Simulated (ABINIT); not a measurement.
System: ZrC (space group Fm-3m).

Method: plane-wave DFT, no spin polarisation; energies at scaled volumes of the given cell, shape and fractions fixed, counted from the fit's minimum, third-order Birch-Murnaghan fit (ABINIT 10.8.3). All runs: no spin polarisation.

```tsv
setting	value
k mesh	10×10×10
occupations	Fermi–Dirac
smearing width	0.05 eV
potentials	JTH PAW PBE v2.0
```

Settings that differ: BLYP + D3(BJ): wave cutoff 544 eV; PBE: wave cutoff 408 eV; RPBE + D3: wave cutoff 544 eV; BP86 + D2: wave cutoff 544 eV; PW91: wave cutoff 544 eV.

Predict the energy against volume, with one curve for each functional. The cases: BLYP + D3(BJ); PBE; RPBE + D3; BP86 + D2; PW91.

The fitted equilibrium volumes, smallest first, are BLYP + D3(BJ) 12.782, RPBE + D3 12.896, BP86 + D2 12.944, PW91 13.046, PBE 13.051 Å³/atom. The fitted bulk moduli, smallest first, are PBE 221.5, RPBE + D3 221.6, PW91 223.8, BLYP + D3(BJ) 229.7, BP86 + D2 253.6 GPa.

BLYP + D3(BJ):
```csv
volume (Å³/atom),energy (meV/atom)
12.43,7.11
12.70,0.37
12.96,1.83
13.23,10.54
13.49,25.73
13.76,47.09
14.02,73.54
```

PBE:
```csv
volume (Å³/atom),energy (meV/atom)
12.43,21.93
12.70,6.87
12.96,0.40
13.23,1.61
13.49,9.84
13.76,23.97
14.02,43.97
```

RPBE + D3:
```csv
volume (Å³/atom),energy (meV/atom)
12.43,12.21
12.70,2.19
12.96,0.27
13.23,5.51
13.49,17.64
13.76,35.25
14.02,58.09
```

BP86 + D2:
```csv
volume (Å³/atom),energy (meV/atom)
12.43,16.89
12.70,3.79
12.96,0.03
13.23,4.77
13.49,17.24
13.76,36.92
14.02,63.00
```

PW91:
```csv
volume (Å³/atom),energy (meV/atom)
12.43,21.76
12.70,6.79
12.96,0.38
13.23,1.66
13.49,10.13
13.76,24.67
14.02,44.89
```

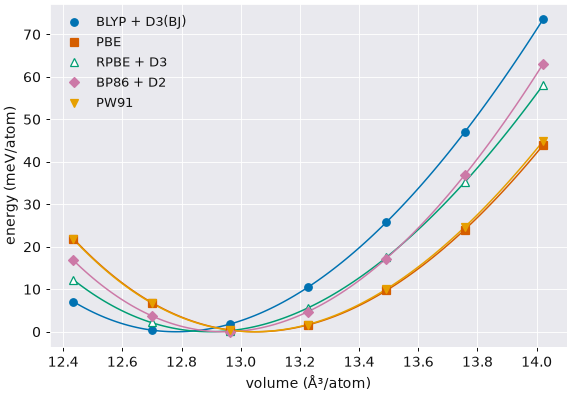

Limits of the calculation: pressures at fixed basis lie under the slope of the energies; the cutoff is too low for a sound stress, which is left out (PBE).

Wall time of the runs with 2 atoms in the input: PBE equation of state, 44 s; BP86+D2 equation of state, 63 s; BLYP+D3(BJ) equation of state, 64 s; PW91 equation of state, 68 s; RPBE+D3 equation of state, 76 s. They ran on one thread of Intel Xeon 6975P-C (Granite Rapids). The times give a sense of scale, and aren't a controlled comparison. The hosts were shared, so the times are rough.
